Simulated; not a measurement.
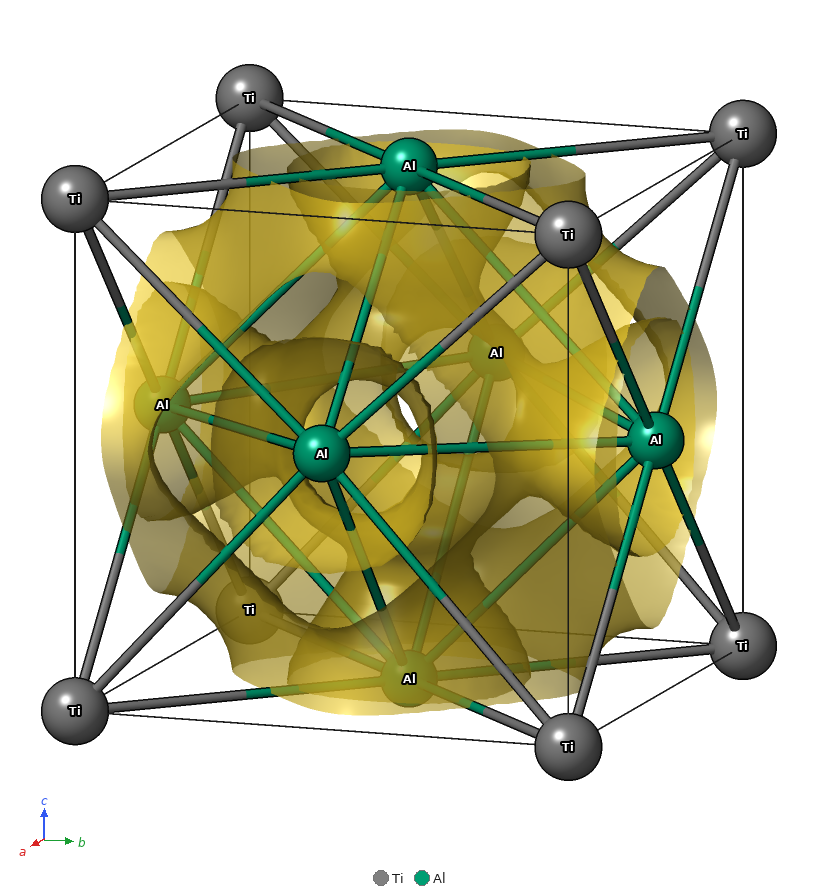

*TiAl$_{3}$. Isosurface of the electron localisation function at 0.55 (yellow), seen slightly off an axis. Core shells and regions of very low density are left out. Sticks mark near contacts.*

Space group Pmm2; a structure from a database of computed crystals, not necessarily the ambient phase; changed on purpose from its base cell (one atom moved); not relaxed (largest force 1.1 eV/Å); computed without spin polarisation.

These are results of DFT PBEsol, scalar-relativistic, plane waves, PAW, not measurements.

Core electrons are frozen (PAW), and the valence fields are smoothed inside the atomic spheres.

**What do the ELF domains correspond to?**

The ELF exceeds this value in one network that runs through the whole crystal, counted in one cell of 4 atoms. Regions shared between cells count once.

Values along some short contacts:
Ti–Al (2.69 Å): the ELF is about 0.35 at the midpoint. Al–Al (2.69 Å): the ELF peaks at about 0.70 between the atoms.

**Does the calculation give a band gap?**

It is metallic or semimetallic at this level of theory: no gap opens.

Time and hardware: the PBEsol single point behind this (4 atoms in its input) took 39 s on one thread (processor not recorded). Launch command: `dft run input.yaml --threads 1 --pin off --max-ram 1331MiB --backend cpu --events-out ev --progress --plain --runs-dir out`. The program was a development build.
